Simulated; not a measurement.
System: AgO, space group F-43m (No. 216).

The given structure:
```yaml
crystal:
  lattice:
    - [0.00000, 2.49929, 2.49929]
    - [2.49929, 0.00000, 2.49929]
    - [2.49929, 2.49929, 0.00000]
  atoms:
    - { symbol: Ag, position: [0.00000, 0.00000, 0.00000] }
    - { symbol: O, position: [0.75000, 0.75000, 0.75000] }
```

Computed with an electronic-structure code: plane-wave density functional theory, PAW datasets, Gaussian smearing 0.05 eV: equation of state, the given zero-pressure cell scaled in volume with shape and atoms relaxed (as far as symmetry leaves them free). Level: PBE with D3(BJ), no spin polarisation. The state reached is without moments.

- exact exchange fraction: 0
- fraction rule: fixed
- exchange screening: 0 1/Å
- wave cutoff: 420 eV
- k mesh: 8×8×8

V(given) is 15.61 Å³/atom.

Predict the energy above the given cell and pressure against V/V(given). The V/V(given) takes the values 0.96, 0.98, 1.00, 1.02, 1.04.

The energy above the given cell is 8.28 meV/atom at V/V(given) 0.96 and 6.97 meV/atom at 1.04; the lowest computed point is at V/V(given) 1.00 (0.00 meV/atom), and no other minimum shows. The pressure falls from 4.47 GPa at V/V(given) 0.96 to −3.44 GPa at 1.04, and changes sign near 1.00. The bulk modulus is 97.8 GPa. The bulk modulus pressure slope is 4.11.

```json
{"V/V(given)": "0.96", "energy above the given cell (meV/atom)": "8.28", "pressure (GPa)": "4.47"}
{"V/V(given)": "0.98", "energy above the given cell (meV/atom)": "1.96", "pressure (GPa)": "2.12"}
{"V/V(given)": "1.00", "energy above the given cell (meV/atom)": "0.00", "pressure (GPa)": "0.04"}
{"V/V(given)": "1.02", "energy above the given cell (meV/atom)": "1.70", "pressure (GPa)": "-1.80"}
{"V/V(given)": "1.04", "energy above the given cell (meV/atom)": "6.97", "pressure (GPa)": "-3.44"}
```

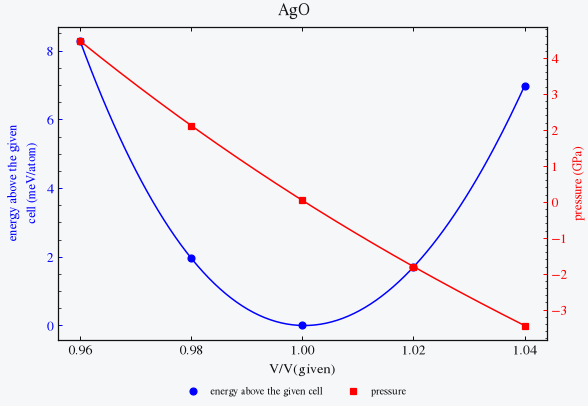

Timing: 5 of the runs behind this (inputs of 2 atoms) took 0.46 to 0.47 s of wall time each (median 0.47 s), on 4 threads of Arm Neoverse V1. Launch command: `dft run input.yaml --threads 4 --pin off --max-ram 8192MiB --backend cpu --events-out ev --progress --plain --runs-dir out`. The hosts were shared with other jobs. The program was a development build.
